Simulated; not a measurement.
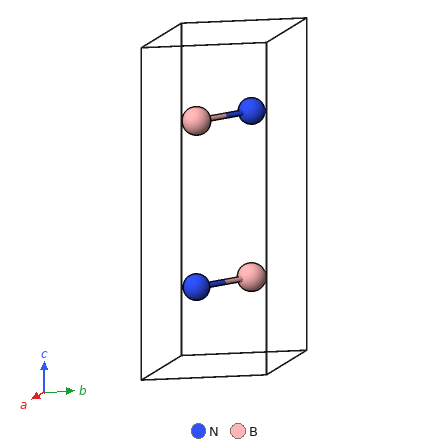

System: BN, space group P6_3/mmc (No. 194). The picture shows the cell.

The given structure:
```
CELL_PARAMETERS angstrom
2.49824 0.00000 0.00000
-1.24912 2.16354 0.00000
0.00000 0.00000 6.63570
ATOMIC_POSITIONS crystal
N 0.66667 0.33333 0.25000
N 0.33333 0.66667 0.75000
B 0.66667 0.33333 0.75000
B 0.33333 0.66667 0.25000
```

How it was computed, with an electronic-structure code: Born effective charges by linear response at the zone centre, in units of the proton charge, Cartesian axes of the given cell; plane-wave DFT, no spin polarisation. Level: PBE.

- k mesh: 9×9×3
- occupations: fixed
- potentials: built-in PAW
- wave cutoff: 420 eV
- density cutoff: 1680 eV
- program settings: xc grid level 2, xc grid task dfpt_response

Predict the mean Born effective charge of each atom. The cases: N 1; N 2; B 1; B 2.

All are equal in size, 2.06 e, and the charges add up to 0.00 e. N 1, N 2, B 1 and B 2 are equally anisotropic; for N 1: its diagonal components run from −2.71 to −0.74 e.

```tsv
atom	mean Born effective charge (e)	Born charge xx (e)	Born charge zz (e)
N 1	-2.06	-2.711	-0.744
N 2	-2.06	-2.711	-0.744
B 1	2.06	2.711	0.744
B 2	2.06	2.711	0.744
```

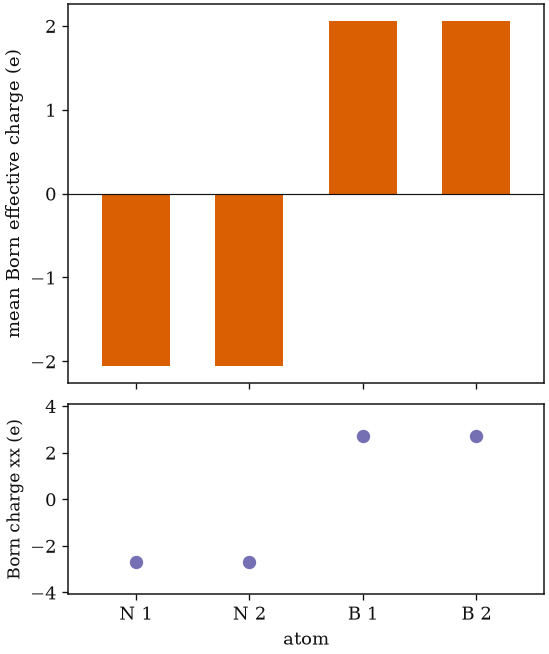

Timing: the PBE phonon run behind this took 44 s of wall time on 2 threads of Intel Xeon at 2.5 GHz (Skylake/Cascade Lake), with a peak memory of 0.47 GiB. Launch command: `dft run input.yaml --threads 2 --pin off --max-ram 5632MiB --backend cpu --events-out ev --progress --plain --runs-dir out`. The host was shared with other jobs. The program was a development build.
